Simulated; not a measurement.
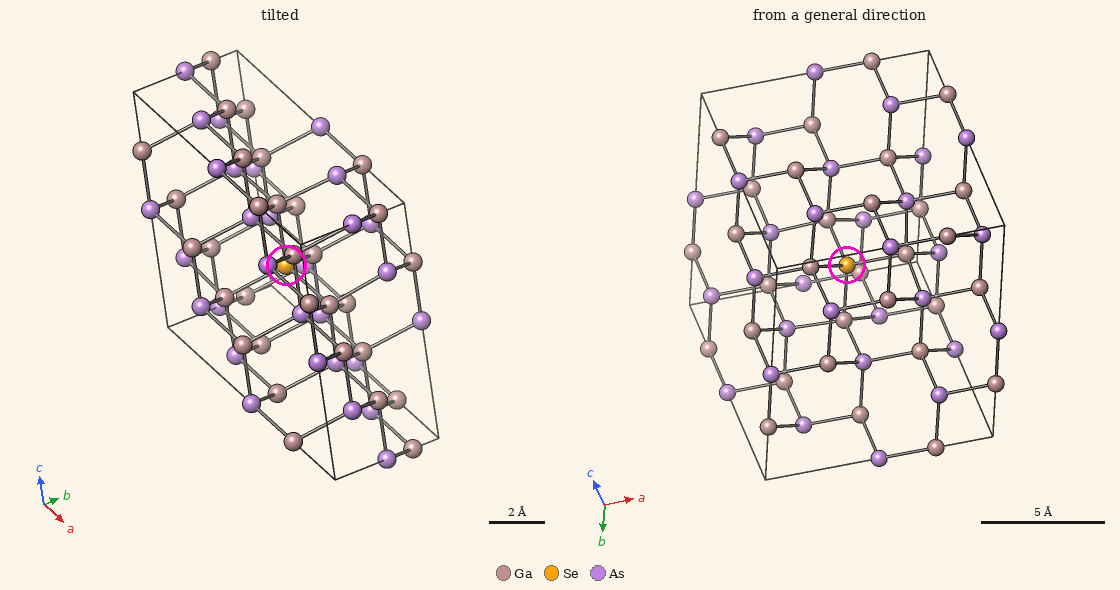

The image is a ball-and-stick drawing of a crystal, viewed slightly off an axis and from a general direction. One supercell is framed, with atoms on its boundary repeated. The host is GaAs, in a cell of 32 sites, and the cell carries a charge of +1. A ring marks the defect's site.

Question: What defect is present?

Answer: Selenium on an arsenic site (a substitutional impurity). It is bonded to four Ga in a tetrahedral arrangement at about 2.5 Å.

The atoms were relaxed in the host's cell with DFT PBEsol, scalar-relativistic, plane waves, PAW.

Timing: a run of the PBEsol relaxation behind this needed 28 s of wall time on 8 threads of Arm Neoverse V2. Shared machine; development build.
